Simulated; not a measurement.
# AlGaP₂: a line through an energy map, part 2 of 2

How does the energy of AlGaP2 (P-4m2, No. 115; 4 atoms in the cell) vary with volume per atom at fixed shape, at shift of P3 along [0 0 1] = −0.05 Å?

DFT LDA, scalar-relativistic, plane waves, PAW.

## Step 8: Variant: same input

File input.yaml:

```yaml
crystal:
  lattice:
    - [3.8959367725, 0.0, 0.0]
    - [0.0, 3.8959367725, 0.0]
    - [0.0, 0.0, 5.5049558608]
  atoms:
    - { symbol: Al, position: [0.5, 0.5, 0.5] }
    - { symbol: Ga, position: [0.0, 0.0, 0.0] }
    - { symbol: P, position: [0.0, 0.5, 0.2399844382] }
    - { symbol: P, position: [0.5, 0.0, 0.7600155618] }
basis:
  ecutwfc: 420
kpoints:
  mp_grid: { grid: [8, 8, 6] }
hamiltonian:
  xc: lda
  pseudopotentials: { kind: paw, paw: { folder: soft_1 } }
scf:
  occupations: { method: gaussian, width: 0.05 }
output:
  forces: true
  eigenvalues: true
  stress: true
```

On the command line:

```console
> dft run input.yaml --threads 1 --pin off --max-ram 2048MiB --backend cpu --events-out ev --progress --plain --runs-dir out
```

Output, cut to the lines that bear on the results:

```text
Warning: <dir> the record states the generating functional pbe (its physics header spells it `PBE`), which answers neither for hamiltonian.xc's functional nor for the lda family's — results may be inconsistent (PPs are generated against a specific XC)
[...]
Warning: RAYON_NUM_THREADS=1 ignored (pool sized by the plan → 1); use --threads N
[...]
Pseudopotentials: kind: paw
Pseudopotential: Al, paw, valence charge 3, recommended cutoff 420 eV (normal), <dir>
Pseudopotential: Ga, paw, valence charge 13, recommended cutoff 420 eV (normal), <dir>
Pseudopotential: P, paw, valence charge 5, recommended cutoff 420 eV (normal), <dir>
Functional definition: SPW92
[...]
Crystal: 4 atoms, lattice volume = 83.556 Å³
Basis set: ecut = 420 eV, 1659 PW (Γ)
Bands: 17, of which v1, the nominal top of the filled ones, is band 13 counted from 1 (12 counted from 0)
Symmetry: 8 space group operations
Space group: P-4m2 (ITA 115), of the structure as read, at distance tolerance 4.4e-5 Å
k-points: 60 of 384 (time reversal used)
[...]
SCF iter   1: F=—  HF=-5674.230875 eV  |F-HF|=—  |Δ(HF+E_count)|=         —  Δρ=4.40e-2  dr2=1.63e0  ethr=3.10e-3  ⟨swp⟩=7.0  Hψ=6477  notcnv=0
[...]
SCF iter   8: F=-5673.702422 eV  HF=-5673.702422 eV  |F-HF|=2.44e-8  |Δ(HF+E_count)|=   1.29e-7  Δρ=8.81e-6  dr2=3.24e-8  ethr=3.85e-10  ⟨swp⟩=7.8  Hψ=5675  notcnv=0
[...]
SCF converged after 8 iterations
Free energy (F): -5673.702422 eV
[...]
E sigma→0 (E₀):  -5673.702422 eV
Fermi energy:    6.298496 eV
[...]
--- Forces (eV/Å), atoms counted from 1 ---
  atom   1  Al    -0.00000000     0.00000000     0.00000000
  atom   2  Ga    -0.00000000     0.00000000     0.00000000
  atom   3  P      0.00000000     0.00000000     0.68445637
  atom   4  P      0.00000000     0.00000000    -0.68445637
[...]
--- Stress (GPa, compression-positive) ---
       -4.134074       0.000000      -0.000000
        0.000000      -4.134074       0.000000
       -0.000000       0.000000      -4.062214
  P = ⅓ Tr σ = -4.1101 GPa (-41.101 kbar)
--- Band table (eV; the first three rows and the last of 60) ---
  k-point 0: bands = ["-9.0060", "-8.9197", "-8.9197", "-8.8733", "-8.8361", "-6.3485", "-3.7074", "-0.4112", "3.1721", "3.1721", "5.5480", "5.5480", "5.5576", "7.0394", "7.1622", "8.0249", "9.6351"]
[...]
```

It took 19 s on 1 thread of Arm Neoverse N1, shared host; peak memory 0.37 GiB.

| run | ending | energy change | pressure (GPa) | gap (eV) | force (eV/Å) | cycles | time |
| --- | --- | --- | --- | --- | --- | --- | --- |
| step 7 | converged | 0 | -4.1 | 1.48 | 0.68 | 8 | 25 s |
| variant | converged | 0.0 meV/atom | -4.1 | 1.48 | 0.68 | 8 | 19 s |

Energy and cycle count are those of the reference, so the change (incidental keys) left the result and the number of cycles as they were.

## Step 9: Point (−0.05 Å, 21.42 Å³)

File input.yaml:

```yaml
crystal:
  lattice:
    - [3.9285503308, 0.0, 0.0]
    - [0.0, 3.9285503308, 0.0]
    - [0.0, 0.0, 5.5510387953]
  atoms:
    - { symbol: Al, position: [0.5, 0.5, 0.5] }
    - { symbol: Ga, position: [0.0, 0.0, 0.0] }
    - { symbol: P, position: [0.0, 0.5, 0.2399844382] }
    - { symbol: P, position: [0.5, 0.0, 0.7600155618] }
basis:
  ecutwfc: 420
kpoints:
  mp_grid: { grid: [8, 8, 6] }
hamiltonian:
  xc: lda
  pseudopotentials: { kind: paw, paw: { folder: soft_1 } }
scf:
  occupations: { method: gaussian, width: 0.05 }
output:
  forces: true
  stress: true
  eigenvalues: true
  write_density: true
  write_potential: true
  elf: true
  volumetric_format: npy
```

On the command line:

```console
> dft run input.yaml --threads 1 --pin off --max-ram 2048MiB --backend cpu --events-out ev --progress --plain --runs-dir out
```

Output, cut to the lines that bear on the results:

```text
Warning: <dir> the record states the generating functional pbe (its physics header spells it `PBE`), which answers neither for hamiltonian.xc's functional nor for the lda family's — results may be inconsistent (PPs are generated against a specific XC)
[...]
Warning: RAYON_NUM_THREADS=1 ignored (pool sized by the plan → 1); use --threads N
[...]
[... 5 set-up lines as earlier in the session ...]
[...]
Crystal: 4 atoms, lattice volume = 85.672 Å³
Basis set: ecut = 420 eV, 1715 PW (Γ)
Bands: 17, of which v1, the nominal top of the filled ones, is band 13 counted from 1 (12 counted from 0)
[... 2 set-up lines as earlier in the session ...]
k-points: 60 of 384 (time reversal used)
[...]
SCF iter   1: F=—  HF=-5674.142965 eV  |F-HF|=—  |Δ(HF+E_count)|=         —  Δρ=4.29e-2  dr2=1.59e0  ethr=3.10e-3  ⟨swp⟩=7.0  Hψ=6451  notcnv=0
[...]
SCF iter   8: F=-5673.636684 eV  HF=-5673.636685 eV  |F-HF|=2.79e-8  |Δ(HF+E_count)|=   1.30e-7  Δρ=8.65e-6  dr2=3.23e-8  ethr=3.85e-10  ⟨swp⟩=12.3  Hψ=8561  notcnv=0
[...]
SCF converged after 8 iterations
Free energy (F): -5673.636684 eV
[...]
E sigma→0 (E₀):  -5673.636684 eV
Fermi energy:    6.015197 eV
[...]
--- Forces (eV/Å), atoms counted from 1 ---
  atom   1  Al    -0.00000000     0.00000000     0.00000000
  atom   2  Ga    -0.00000000     0.00000000     0.00000000
  atom   3  P      0.00000000     0.00000000     0.65900065
  atom   4  P      0.00000000     0.00000000    -0.65900065
[...]
--- Stress (GPa, compression-positive) ---
       -5.825547       0.000000      -0.000000
        0.000000      -5.825547       0.000000
       -0.000000       0.000000      -5.761198
  P = ⅓ Tr σ = -5.8041 GPa (-58.041 kbar)
--- Band table (eV; the first three rows and the last of 60) ---
  k-point 0: bands = ["-9.2360", "-9.1575", "-9.1575", "-9.1140", "-9.0792", "-6.4548", "-3.9145", "-0.5849", "2.9736", "2.9736", "5.2814", "5.2814", "5.2909", "6.8112", "6.8174", "7.6507", "9.3527"]
[...]
```

It took 27 s on 1 thread of Arm Neoverse N1, shared host; peak memory 0.38 GiB.

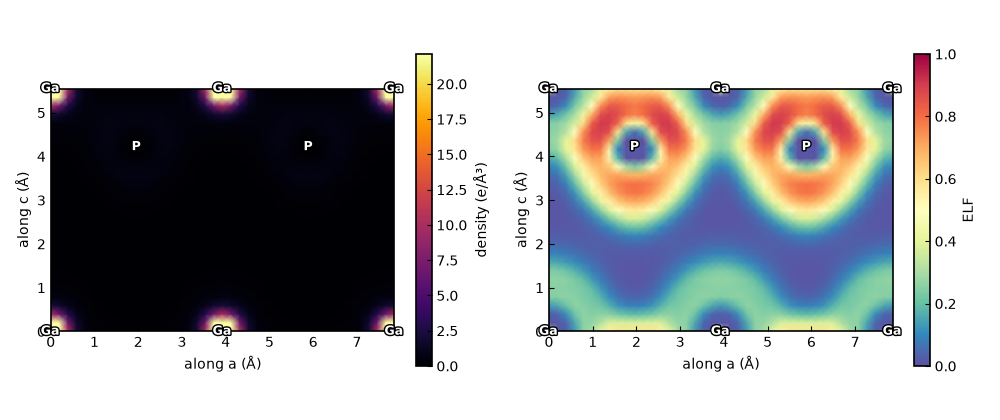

Density (left) and ELF (right) in a lattice plane of the grid's cell (edges 3.93 and 5.55 Å, at 0.000 of the third edge), which holds Ga and P. Only atoms in the plane are labelled; the density scale stops at 22.12 e/Å³. Both are smooth fields of the valence electrons: close to the nuclei they are not physical.

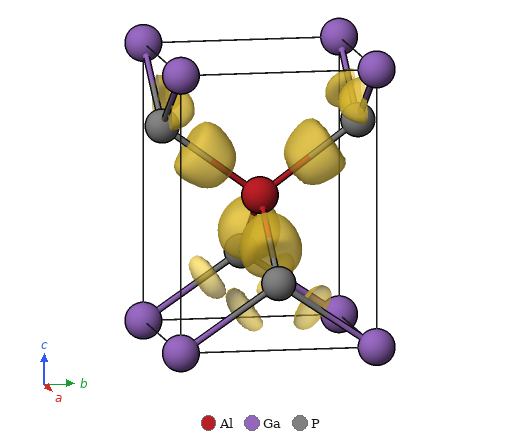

Surface of ELF = 0.84, drawn in one cell.

The highest ELF values outside the cores: 0.94 on the Al–P line, 1.1 Å from Al; 0.90 on the P–Ga line, 1.0 Å from P.

Energy on the map's scale: 40 meV/atom.

## Step 10: What came out

The summary covers parts 1 to 2.

```
volume per atom at fixed shape (Å³)  step  energy (meV/atom)  slope (meV/atom per Å³)  pressure (GPa)  band gap on the k-mesh (eV)  largest force on an atom (eV/Å)
                              18.25     –                 52                      −57             9.1                         1.22                            0.856
                              18.77     3                 27                      −35             5.7                         1.27                            0.814
                              19.30     4                 14                      −17             2.7                         1.33                            0.777
                              19.83     5                  9                       −1             0.1                         1.38                            0.743
                              20.36     6                 13                       13            −2.2                         1.43                            0.712
                              20.89     7                 23                       26            −4.1                         1.48                            0.684
                              21.42     9                 40                       36            −5.8                         1.45                            0.659
```

Energies count from the relaxed crystal. Rows without a step come from runs not printed here or follow by symmetry. Slopes come from the forces (and the stress, where the cell changes), not from differences of energies.

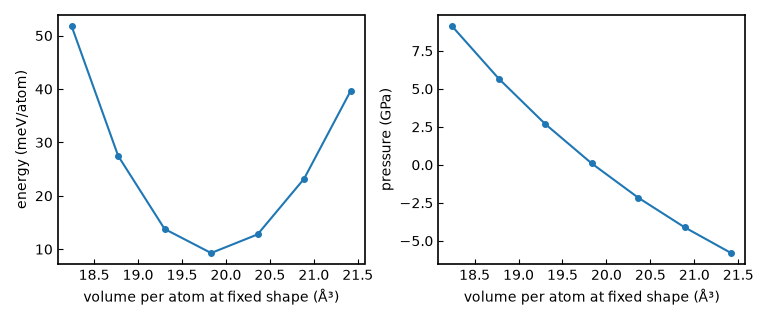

Energy and pressure along the line.

| run | outcome |
| --- | --- |
| step 8, run with same input (against step 7) | 0.0 meV/atom |

**Reading.** The lowest point of the line is at 19.83 Å³, 9 meV/atom from the zero. A fit to energies and slopes at the lowest point and its two neighbours puts the minimum at 19.852 Å³, with a curvature of about 28 meV/atom per (Å³)². V·d²E/dV² there is about 90 GPa, a bulk modulus under this line's constraint. The well is lopsided: two grid steps out, the energy rises by 18 meV/atom towards smaller values and 14 meV/atom towards larger ones. The highest point computed, at 18.25 Å³, lies 42 meV/atom above the lowest. This is one cut through a surface in two coordinates; the map's lowest point lies off it.

These are semilocal Kohn-Sham gaps, which aren't the measured quantity. Such gaps usually fall short of the measured ones.
